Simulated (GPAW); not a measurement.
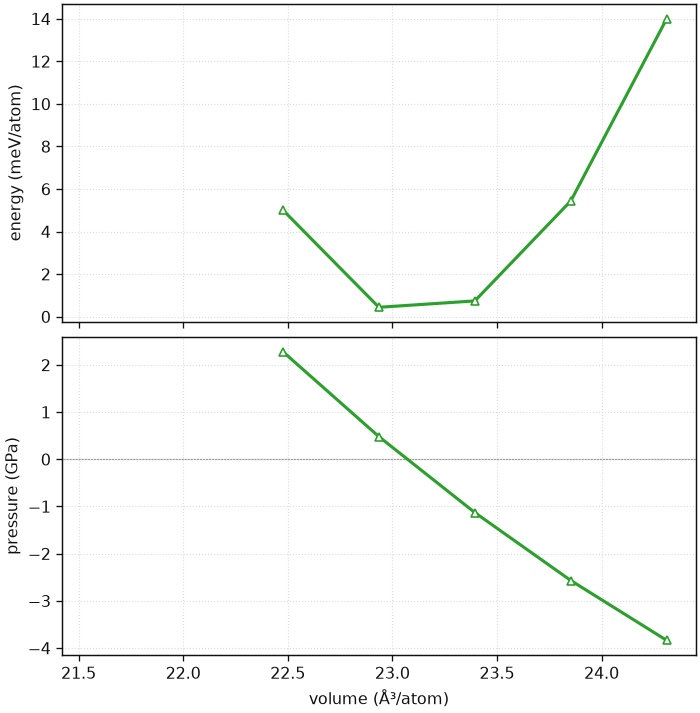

Plotted: energy and pressure against volume for CoTe₂, space group P-3m1 (No. 164).

Cell as given: a = 3.757 Å, b = 3.757 Å, c = 5.628 Å, α = 90.00°, β = 90.00°, γ = 120.00°; 3 atoms.

Computed with GPAW 26.7.0: PAW DFT in plane waves, on a grid or in atomic orbitals, collinear spins; energies at scaled volumes of the given cell, shape and fractions fixed, counted from the fit's minimum, third-order Birch-Murnaghan fit. Level: PBE, collinear spin.

- k mesh: 8×8×5
- occupations: Fermi–Dirac
- smearing width: 0.05 eV
- potentials: GPAW PAW data sets (gpaw data 1.2.1)
- wave cutoff: 600 eV
- program settings: basis pw

The points at volume 21.56 Å³/atom and 22.02 Å³/atom are left out of the plot. What values does the calculation give there?

```json
{"volume (Å³/atom)": "21.56", "energy (meV/atom)": "31.38", "pressure (GPa)": "6.58"}
{"volume (Å³/atom)": "22.02", "energy (meV/atom)": "15.12", "pressure (GPa)": "4.31"}
```

Limits of the calculation: the atomic fractions, and in a volume scan the shape, are frozen while scaling, which makes layered, chain and framework solids too stiff.

Timing: the PBE equation of state behind this (3 atoms in its input) took 13 min on one thread of Arm Neoverse V1. The host was shared, so the time is rough.
